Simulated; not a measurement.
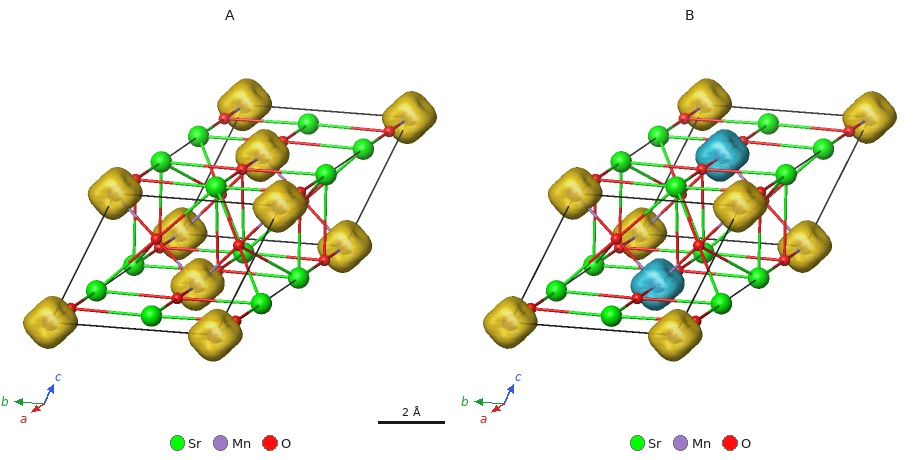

The picture shows: Sr₂MnO₄. Spin density of two self-consistent states of the same cell, at +0.3 (yellow) and −0.3 e/Å³ (cyan).

Space group I4/mmm; computed pressure about 4 GPa in this cell; spin-polarised.

Method: DFT, PAW plane waves, PBE.

The density is the valence pseudo-density of a PAW calculation; it isn't the true density close to the nuclei.

```
Sr Mn O
1.0
     0.00000    0.00000   12.43520
    -3.76857    3.76857    0.00000
     1.88429    1.88429   -6.21760
Sr Mn O
4 2 8
Direct
  0.35600 0.00000 0.00000
  0.85600 0.50000 0.00000
  0.14400 0.50000 0.00000
  0.64400 0.00000 0.00000
  0.00000 0.00000 0.00000
  0.50000 0.50000 0.00000
  0.25000 0.25000 0.50000
  0.75000 0.75000 0.50000
  0.25000 0.75000 0.50000
  0.75000 0.25000 0.50000
  0.15700 0.00000 0.00000
  0.65700 0.50000 0.00000
  0.34300 0.50000 0.00000
  0.84300 0.00000 0.00000
```

### Describe the two states. Which lies lower in energy?

State A: parallel moments (a ferromagnetic arrangement) in this solution; Mn: +2.3 μB (×2) in one cell of 14 atoms, with smaller moments on O (up to +0.09 μB). State B: antiferromagnetic in this solution, which needn't be the ground state, with every nearest magnetic neighbour opposed; Mn: +2.3 μB and −2.3 μB in one cell of 14 atoms. State B lies lower by 17 meV per atom.

Of two timed runs behind this (inputs of 14 atoms), the shorter needed 95 s of wall time and the longer 1.7 min, on 2 threads of AMD EPYC 9R45 (Zen 5). Launch command: `dft run input.yaml --threads 2 --pin off --max-ram 5120MiB --backend cpu --events-out ev --progress --plain --runs-dir out`. The hosts were shared, so the times are rough. The program was a development build.
